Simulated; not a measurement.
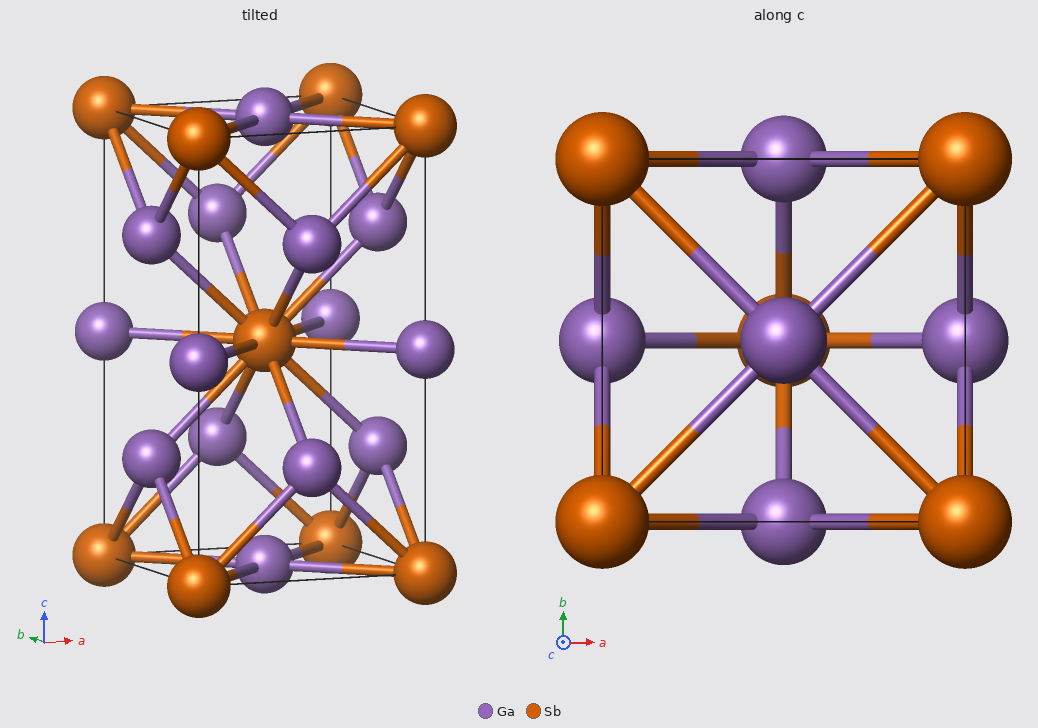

Shown here is a ball-and-stick view of the crystal, taken slightly off an axis and along the c axis. The conventional unit cell is outlined; an atom on or near a face, edge or corner is repeated at each equivalent position.

Ga3Sb, space group I4/mmm (No. 139), a = 4.493 Å, b = 4.493 Å, c = 8.270 Å, α = 90.00°, β = 90.00°, γ = 90.00°. The cell started as a structure listed in the Materials Project. Earlier steps of the study may have refined or changed the cell and positions. It was the input of a calculation with the program.

This one geometry was computed with an electronic-structure code (DFT, plane waves, PAW) at four levels of theory: PBE+D3(BJ), r2SCAN, PBE+D3(BJ) with spin-orbit coupling and LDA.

Which level gives the highest pressure at this volume, and what does that say about its equilibrium volume?

Answer. Highest: r2SCAN (0.8 GPa), which points to the largest equilibrium volume. Lowest, with the smallest volume: LDA (-2.0 GPa). Levels within 0.5 GPa of each other can't be told apart.

How does the band gap change with the level of theory?

Answer. All levels give a metal.

Collect the results in a table.

Answer.
| level | cutoff (eV) | k-mesh of the run's cell | gap (eV) | pressure (GPa) |
| --- | --- | --- | --- | --- |
| PBE+D3(BJ) | 420 | 14×14×14 | metal | 0.0 |
| r2SCAN | 500 | 14×14×14 | metal | 0.8 |
| PBE+D3(BJ) with spin-orbit coupling | 420 | 14×14×14 | metal | 0.0 |
| LDA | 420 | 14×14×14 | metal | -2.0 |

Gaps are taken on the k-mesh, the band path or extra points of each run.

Wall-clock times with 4 atoms in the input: PBE+D3(BJ) single point, 83 s; LDA single point, 88 s; r2SCAN single point, 2.4 min; PBE+D3(BJ) single point with spin-orbit coupling, 3.7 min. They ran on one thread of Intel Xeon 6975P-C (Granite Rapids). Launch command: `dft run input.yaml --threads 1 --pin off --max-ram 2560MiB --backend cpu --events-out ev --progress --plain --runs-dir out`. The times give a sense of scale, and aren't a controlled comparison. The hosts were shared, and the program was a development build.
